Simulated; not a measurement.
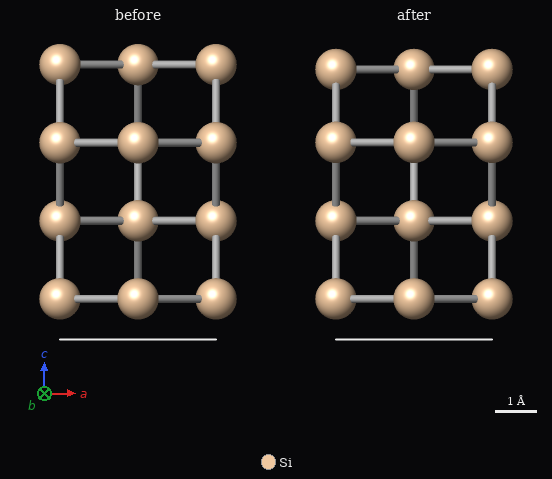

The structure of a slab of composition Si (cut from the Fd-3m phase) before (left) and after (right) a constrained relaxation, at one scale.

The picture is a ball-and-stick view of the cell of the calculation, outlined in the plane, without the vacuum, seen along the b axis.

Case: lower part held, upper part relaxed from the bulk's places. The slab is the (1 1 0) face of Si. 8 atoms are held fixed.

Level of theory: DFT PBEsol, scalar-relativistic, plane waves, PAW.

The input:
```yaml
crystal:
  lattice:
    - [3.8417168286, 0.0, 0.0]
    - [0.0, 10.8660160835, 0.0]
    - [0.0, 0.0, 20.7625752429]
  atoms:
    - { symbol: Si, position: [0.5, 0.5, 0.3612268667] }
    - { symbol: Si, position: [0.5, 0.0, 0.3612268667] }
    - { symbol: Si, position: [0.0, 0.625, 0.3612268667] }
    - { symbol: Si, position: [0.0, 0.125, 0.3612268667] }
    - { symbol: Si, position: [0.0, 0.75, 0.4537422889] }
    - { symbol: Si, position: [0.0, 0.25, 0.4537422889] }
    - { symbol: Si, position: [0.5, 0.875, 0.4537422889] }
    - { symbol: Si, position: [0.5, 0.375, 0.4537422889] }
    - { symbol: Si, position: [0.5, 0.0, 0.5462577111] }
    - { symbol: Si, position: [0.5, 0.5, 0.5462577111] }
    - { symbol: Si, position: [0.0, 0.125, 0.5462577111] }
    - { symbol: Si, position: [0.0, 0.625, 0.5462577111] }
    - { symbol: Si, position: [0.0, 0.25, 0.6387731333] }
    - { symbol: Si, position: [0.0, 0.75, 0.6387731333] }
    - { symbol: Si, position: [0.5, 0.375, 0.6387731333] }
    - { symbol: Si, position: [0.5, 0.875, 0.6387731333] }
basis:
  ecutwfc: 420
kpoints:
  mp_grid: { grid: [9, 4, 1] }
hamiltonian:
  xc: pbesol
scf:
  occupations: { method: gaussian, width: 0.05 }
output:
  forces: true
  eigenvalues: true
  write_density: true
  write_potential: true
  elf: true
  volumetric_format: npy
relax:
  adjacent_minimum: "off"
  f_tol: 0.02
  max_steps: 90
  constraints: [{ sites: [0, 1, 2, 3, 4, 5, 6, 7] }]
efield:
  axis: 3
  dipole_correction: true
  ramp_width: 0.04
```

Run as
```bash
dft run input.yaml --threads 2 --pin off --max-ram 5120MiB --backend cpu --events-out ev --progress --plain --runs-dir out
```

Question: Summarise the run.

Answer: The largest moves, 0.13 Å, are those of Si13, Si14, Si15 and Si16. Si15 goes at 27° to the normal (−c side). The cell doesn't change. Among the contacts that change: Si13–Si15 2.353 → 2.286 Å, Si10–Si15 2.353 → 2.300 Å, Si10–Si12 2.353 → 2.328 Å, Si5–Si12 2.353 → 2.373 Å. Among the angles between lasting bonds that change: Si15–Si13–Si15 109.5° → 114.3°, Si8–Si10–Si15 109.5° → 105.7°. The energy falls by 0.116 eV per cell of the calculation in 3 geometry steps. Largest force component left free by the constraints: 0.43 eV/Å at the start, 0.01 eV/Å at the end. Cost: 4.5 min on 2 threads of Intel(R) Xeon(R) Processor @ 2.50GHz (Skylake/Cascade Lake) (shared host), peak memory 1.2 GiB.
